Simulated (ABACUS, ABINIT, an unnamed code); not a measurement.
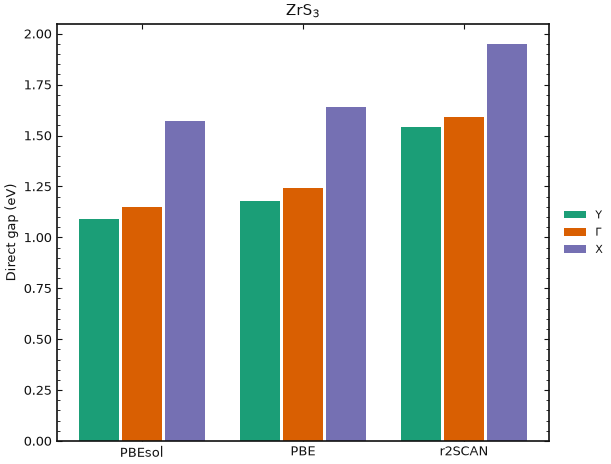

Direct gap at each named k point, by several methods on one cell of ZrS3, space group P2_1/m, 8 atoms in the cell; a = 5.18 Å, b = 3.65 Å, c = 9.20 Å, α = 90.00°, β = 97.42°, γ = 90.00°. All runs are without spin-orbit coupling and carry no moments. In reduced coordinates of the cell that was run, Y is (0, 0, 0.5) and X is (−0.5, 0, 0). In some of the methods the smallest gap is indirect or lies off these points.

```csv
method,program,Y (eV),Γ (eV),X (eV)
PBEsol,ABACUS,1.09,1.15,1.57
PBE,unnamed code,1.18,1.24,1.64
r2SCAN,ABINIT,1.54,1.59,1.95
```

What does HSE06 give? It was run as: HSE06, unnamed-code PAW, 4×6×2 k mesh, 420 eV cutoff, Fermi-Dirac smearing of 0.05 eV (unnamed code).

Exact exchange opens the gap over the semilocal values shown, the highest of which is 1.54 eV (r2SCAN) at Y. HSE06 gives 2.04 eV at Y, 2.09 eV at Γ and 2.61 eV at X, which is +0.86 eV from PBE at Y.

Does HSE06 open these direct gaps by one amount over PBE?

The shifts are +0.86 eV at Y, +0.85 eV at Γ and +0.97 eV at X, and at points that aren't plotted +0.97 eV (C): over the named points that both runs hold, a spread of 0.12 eV on a mean of 0.91 eV, so one shift describes them well.

How do the methods rank at Y?

From low to high: PBEsol 1.09, PBE 1.18, r2SCAN 1.54, HSE06 2.04 eV. Too close to rank are PBEsol against PBE (different programs, potentials, meshes and cutoffs).

Settings. PBEsol: SG15 ONCV 1.2 PBE, 4×6×2 k mesh, 898 eV cutoff, Fermi-Dirac smearing of 0.05 eV (ABACUS 3.10.1). PBE: unnamed-code PAW, 4×5×2 k mesh, 420 eV cutoff, Fermi-Dirac smearing of 0.05 eV (unnamed code). r2SCAN: JTH PAW PBE v2.0, 4×5×2 k mesh, 653 eV cutoff, Fermi-Dirac smearing of 0.05 eV (ABINIT).

These are four of the 5 methods that were run on this cell. The runs come from different programs and meshes, which adds differences of its own. The cell comes from a database of computed structures, and whether it is the stable form of this composition wasn't checked. LDA, GGA and most meta-GGA functionals understate gaps. r2SCAN and HSE06: the PAW data sets were made with another functional. PBEsol: the potentials were made for another functional. HSE06: the k mesh is thin for exact exchange. Over all k points computed the smallest gap is 1.04 eV in PBEsol, 1.14 eV in PBE and 1.50 eV in r2SCAN, from the valence top at (0.25, 0, 0) in reduced coordinates to the conduction bottom at Y, and a mesh with an odd division can miss a smaller one. In reduced coordinates of the cell that was run, C is (−0.5, 0, 0.5).

Wall-clock times with 8 atoms in the input: PBE single point in the unnamed code, 5.4 s on 4 threads; HSE06 band structure in the unnamed code, 1.8 min on one NVIDIA H100 GPU, with 2 threads. They ran on 2 to 4 threads, plus one NVIDIA H100 GPU for one of the runs. Each time covers all that its run computed. The hosts were shared, and the unnamed code was a development build.
